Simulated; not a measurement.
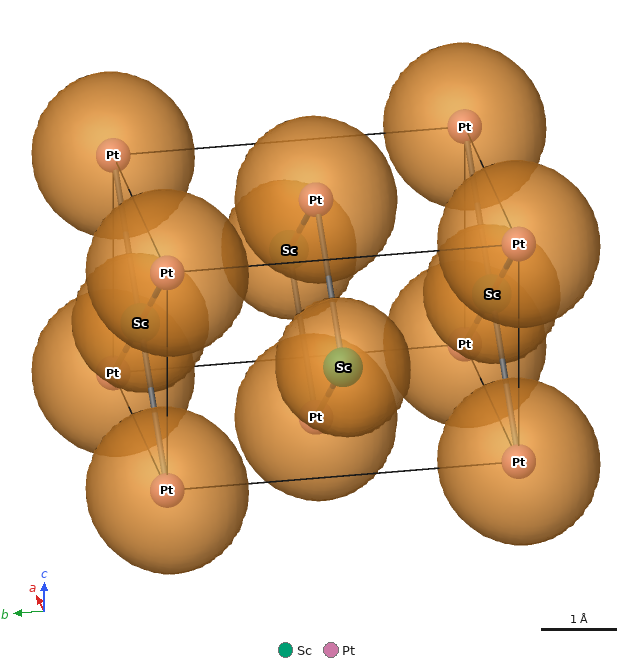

Figure 1: ScPt. Isosurface of the valence charge density (pseudo) at 0.6 e/Å³ (orange), seen at an oblique angle. Sticks mark near contacts.

Space group Cmmm; changed on purpose from its base cell (engineering shear strain xy -0.2200, equal normal strain along x and y -0.0550); computed pressure about 33 GPa in this cell; computed without spin polarisation.

These are results of DFT LDA, scalar-relativistic, plane waves, PAW, not measurements.

Core electrons are frozen (PAW), and the valence fields are smoothed inside the atomic spheres.

> Which contacts does the surface bridge?

At this value the density breaks into separate islands; it holds about 80 % of the electrons treated as valence (semicore included). It bridges none of the near contacts. It is pinched off along the shortest Sc–Pt (2.50 Å) contacts. On the grid the lowest density along these lines, outside the cores, is 0.43 e/Å³ (Sc–Pt, 2.50 Å).

> Does the calculation make it a metal, or give it a gap?

It has no gap at the Fermi level in this calculation.

Timing: the LDA single point behind this (2 atoms in its input) took 21 s (wall time) on one thread of Arm Neoverse V1. Command: `dft run input.yaml --threads 1 --pin off --max-ram 2048MiB --backend cpu --events-out ev --progress --plain --runs-dir out`. The host was shared with other jobs. The program was a development build.
